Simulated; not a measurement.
# What a change does: single-point calculation on Ta

System: Ta (4 atoms in the cell).
Method of run A: DFT PBE, scalar-relativistic, plane waves, PAW, no spin polarisation.

The structure derives from an entry of the Crystallography Open Database. Text and figures count atoms from 1; the logs count them from 0 in places.

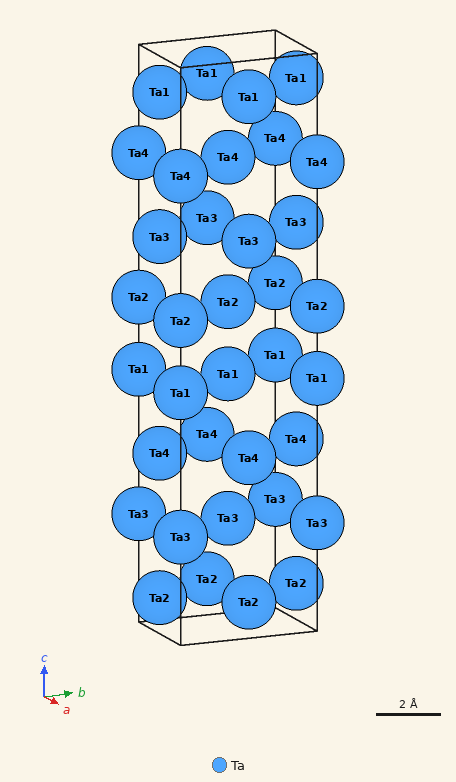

The structure as given in the input (spheres-only view of the cell 4 times as large as that of the calculation, set on its symmetry axes, seen slightly off an axis; atoms are numbered from 1 in the order of the input).

### Input file, run A
```yaml
crystal:
  lattice:
    - [-1.65128, 1.65128, -1.65128]
    - [-1.65128, -1.65128, 1.65128]
    - [-1.65128, 6.60512, 6.60512]
  atoms:
    - { symbol: Ta, position: [-0.4375, -0.4375, 0.875] }
    - { symbol: Ta, position: [0.4375, 0.4375, 0.125] }
    - { symbol: Ta, position: [-0.1875, -0.1875, 0.375] }
    - { symbol: Ta, position: [0.1875, 0.1875, 0.625] }
basis:
  ecutwfc: 420
kpoints:
  mp_grid: { grid: [17, 17, 5] }
hamiltonian:
  xc: pbe
scf:
  occupations: { method: gaussian, width: 0.15 }
output:
  forces: true
  stress: true
  eigenvalues: true
  write_density: true
  write_potential: true
  elf: true
  volumetric_format: npy
```

Command:
```bash
dft run input.yaml --threads 2 --pin off --max-ram 5120MiB --backend cpu --events-out ev --progress --plain --runs-dir out
```

Hardware: 2 threads of Intel Xeon @ 2.50GHz (Skylake/Cascade Lake), 32 GiB of memory available, shared host.

### Output, shortened to warnings, some set-up lines, iterations and results (run A)
```
Warning: crystal.symmetry: narrowed to the stabiliser of the k-point mesh — unitary ops 8 → 4; excluded 4 operations that carry a point of the 17×17×5 mesh (shift [0, 0, 0]) off the mesh (the run samples exactly the mesh kpoints.mp_grid names, as under crystal.symmetry.detect: false, and its converged state has the mesh's symmetry, not the crystal's; ε∞, the Born charges and the force constants …
Basis set: ecut = 420 eV, 1409 PW (Γ), exchange–correlation on 40×40×128 points (8 copies of the dense FFT grid, shifted against one another)
Symmetry: 4 space group operations
k-points: 387 of 1445
Initial density: superposition of atomic densities (neutral atoms: chi_scale 0, normalization atom), corrected by the library's trained network
[...]
SCF iter   1: F=—  HF=-39727.482506 eV  |F-HF|=—  |Δ(HF+E_count)|=         —  Δρ=8.26e-3  dr2=3.34e-1  ethr=1.77e-3  ⟨swp⟩=4.4  Hψ=49829  notcnv=0
SCF iter   2: F=—  HF=-39727.470028 eV  |F-HF|=—  |Δ(HF+E_count)|=   1.25e-2  Δρ=4.08e-3  dr2=8.90e-2  ethr=6.43e-4  ⟨swp⟩=1.0  Hψ=15480  notcnv=0
SCF iter   3: F=—  HF=-39727.465903 eV  |F-HF|=—  |Δ(HF+E_count)|=   4.12e-3  Δρ=6.07e-4  dr2=2.86e-4  ethr=1.71e-4  ⟨swp⟩=1.0  Hψ=12148  notcnv=0
SCF iter   4: F=—  HF=-39727.465863 eV  |F-HF|=—  |Δ(HF+E_count)|=   4.05e-5  Δρ=9.52e-5  dr2=1.51e-5  ethr=5.49e-7  ⟨swp⟩=2.0  Hψ=15739  notcnv=0
SCF iter   5: F=—  HF=-39727.465885 eV  |F-HF|=—  |Δ(HF+E_count)|=   2.18e-5  Δρ=2.06e-5  dr2=6.57e-7  ethr=2.91e-8  ⟨swp⟩=2.0  Hψ=14491  notcnv=0
SCF iter   6: F=-39727.465885 eV  HF=-39727.465885 eV  |F-HF|=9.82e-9  |Δ(HF+E_count)|=   3.69e-8  Δρ=4.45e-6  dr2=2.02e-8  ethr=1.92e-10  ⟨swp⟩=12.1  Hψ=83637  notcnv=0
SCF 1 converged in 6 iterations: F = -39727.465885 eV  dr2 = 2.02e-8
SCF converged after 6 iterations
Free energy (F): -39727.465885 eV
Harris-Foulkes:  -39727.465885 eV  (|F-HF|=9.82e-9)
Internal energy: -39727.414865 eV  (E = F + TS)
E sigma→0 (E₀):  -39727.440375 eV
Entropy (-TS):   -0.051020 eV (-12.755 meV/atom)
Fermi energy:    18.791321 eV
--- Per-component energies (eV) ---
  E_band       = -416.376688
  E_kinetic    = 1468.404621
  E_local      = -2246.865349  (includes V_loc(G=0)·N_el)
  E_nonlocal   = 62.179747
  E_hartree    = 785.413110
  E_xc         = -874.810058
  E_vxc        = -817.514479  (∫ρ·V_xc dr)
  E_paw        = -33587.844284  (= ΣΔE_a)
  E_vpaw       = -453.407013  (= ΣTr[D̂ρ^β])
  E_aug_tail   = 0.000593  (compensation charges beyond the density's cutoff)
  E_ewald      = -5333.893245
  E_smearing   = -0.051020  (= −TS)
  E_closure    = 0.000000  (closes the sum)
  Σ components = -39727.465885   (vs F -39727.465885, Δ=0.00e0)
--- Forces (eV/Å), atoms counted from 1 ---
  atom   1  Ta    -0.00361695    -3.31561806    -3.31561806
  atom   2  Ta     0.00361695     3.31561806     3.31561806
  atom   3  Ta    -0.00497741    -0.33600938    -0.33600938
  atom   4  Ta     0.00497741     0.33600938     0.33600938
  max |Σ_I F_I| component: 4.44e-16 eV/Å
--- Stress (GPa, compression-positive) ---
       -0.235467      -0.001744      -0.001744
       -0.001744      13.136919       7.215653
       -0.001744       7.215653      13.136919
  P = ⅓ Tr σ = 8.6795 GPa (86.795 kbar)
```

For run B the input was changed thus:
```diff
+  dispersion: d3bjatm
-  write_density: true
-  write_potential: true
-  elf: true
-  volumetric_format: npy
```

How does run B compare with run A?

The total energies belong to different models, so their difference says nothing on which is more stable or more accurate. The pressure goes from 8.68 to 3.78 GPa. The dispersion correction adds attraction between all atoms, which pulls the cell inwards and lowers the pressure. The number of SCF iterations is the same.

### Output, shortened to warnings, some set-up lines, iterations and results (run B)
```
Warning: crystal.symmetry: narrowed to the stabiliser of the k-point mesh — unitary ops 8 → 4; excluded 4 operations that carry a point of the 17×17×5 mesh (shift [0, 0, 0]) off the mesh (the run samples exactly the mesh kpoints.mp_grid names, as under crystal.symmetry.detect: false, and its converged state has the mesh's symmetry, not the crystal's; ε∞, the Born charges and the force constants …
Basis set: ecut = 420 eV, 1409 PW (Γ), exchange–correlation on 40×40×128 points (8 copies of the dense FFT grid, shifted against one another)
Symmetry: 4 space group operations
k-points: 387 of 1445
Initial density: superposition of atomic densities (neutral atoms: chi_scale 0, normalization atom), corrected by the library's trained network
[...]
SCF iter   1: F=—  HF=-39729.861356 eV  |F-HF|=—  |Δ(HF+E_count)|=         —  Δρ=8.26e-3  dr2=3.34e-1  ethr=1.77e-3  ⟨swp⟩=4.4  Hψ=49829  notcnv=0
SCF iter   2: F=—  HF=-39729.848879 eV  |F-HF|=—  |Δ(HF+E_count)|=   1.25e-2  Δρ=4.08e-3  dr2=8.90e-2  ethr=6.43e-4  ⟨swp⟩=1.0  Hψ=15480  notcnv=0
SCF iter   3: F=—  HF=-39729.844754 eV  |F-HF|=—  |Δ(HF+E_count)|=   4.12e-3  Δρ=6.07e-4  dr2=2.86e-4  ethr=1.71e-4  ⟨swp⟩=1.0  Hψ=12148  notcnv=0
SCF iter   4: F=—  HF=-39729.844713 eV  |F-HF|=—  |Δ(HF+E_count)|=   4.05e-5  Δρ=9.52e-5  dr2=1.51e-5  ethr=5.49e-7  ⟨swp⟩=2.0  Hψ=15739  notcnv=0
SCF iter   5: F=—  HF=-39729.844735 eV  |F-HF|=—  |Δ(HF+E_count)|=   2.18e-5  Δρ=2.06e-5  dr2=6.57e-7  ethr=2.91e-8  ⟨swp⟩=2.0  Hψ=14491  notcnv=0
SCF iter   6: F=-39729.844735 eV  HF=-39729.844735 eV  |F-HF|=9.85e-9  |Δ(HF+E_count)|=   3.69e-8  Δρ=4.45e-6  dr2=2.02e-8  ethr=1.92e-10  ⟨swp⟩=8.2  Hψ=50815  notcnv=0
SCF 1 converged in 6 iterations: F = -39729.844735 eV  dr2 = 2.02e-8
SCF converged after 6 iterations
Free energy (F): -39729.844735 eV
Harris-Foulkes:  -39729.844735 eV  (|F-HF|=9.85e-9)
Internal energy: -39729.793715 eV  (E = F + TS)
E sigma→0 (E₀):  -39729.819225 eV
Entropy (-TS):   -0.051020 eV (-12.755 meV/atom)
Fermi energy:    18.791321 eV
--- Per-component energies (eV) ---
  E_band       = -416.376688
  E_kinetic    = 1468.404623
  E_local      = -2246.865351  (includes V_loc(G=0)·N_el)
  E_nonlocal   = 62.179747
  E_hartree    = 785.413112
  E_xc         = -874.810058
  E_vxc        = -817.514479  (∫ρ·V_xc dr)
  E_paw        = -33587.844284  (= ΣΔE_a)
  E_vpaw       = -453.407013  (= ΣTr[D̂ρ^β])
  E_aug_tail   = 0.000593  (compensation charges beyond the density's cutoff)
  E_ewald      = -5333.893245
  E_disp       = -2.378850  (pairwise vdW)
  E_smearing   = -0.051020  (= −TS)
  E_closure    = 0.000000  (closes the sum)
  Σ components = -39729.844735   (vs F -39729.844735, Δ=0.00e0)
--- Forces (eV/Å), atoms counted from 1 ---
  atom   1  Ta    -0.00361702    -3.31848926    -3.31848926
  atom   2  Ta     0.00361702     3.31848926     3.31848926
  atom   3  Ta    -0.00497746    -0.33555235    -0.33555235
  atom   4  Ta     0.00497746     0.33555235     0.33555235
  max |Σ_I F_I| component: 5.55e-17 eV/Å
--- Stress (GPa, compression-positive) ---
       -5.136287      -0.001744      -0.001744
       -0.001744       8.235755       7.223696
       -0.001744       7.223696       8.235755
  P = ⅓ Tr σ = 3.7784 GPa (37.784 kbar)
```

### The two runs side by side

| quantity | run A | run B |
| --- | --- | --- |
| outcome | converged | converged |
| free energy per atom (eV) | −9931.8665 | −9932.4612 |
| energy per atom, smearing taken to zero (eV) | −9931.8601 | −9932.4548 |
| gap on the mesh (eV) | 0.00 | 0.00 |
| pressure (GPa) | 8.68 | 3.78 |
| largest force (eV/Å) | 4.689 | 4.693 |
| SCF iterations | 6 | 6 |
| irreducible k-points | 387 | 387 |
| plane waves at Γ | 1409 | 1409 |
| wall time (shared host) | 22 s | 17 s |

For both runs: Warnings: the k-point mesh lowers the symmetry that the run can use. Spin–orbit coupling is left out, which matters for Ta.
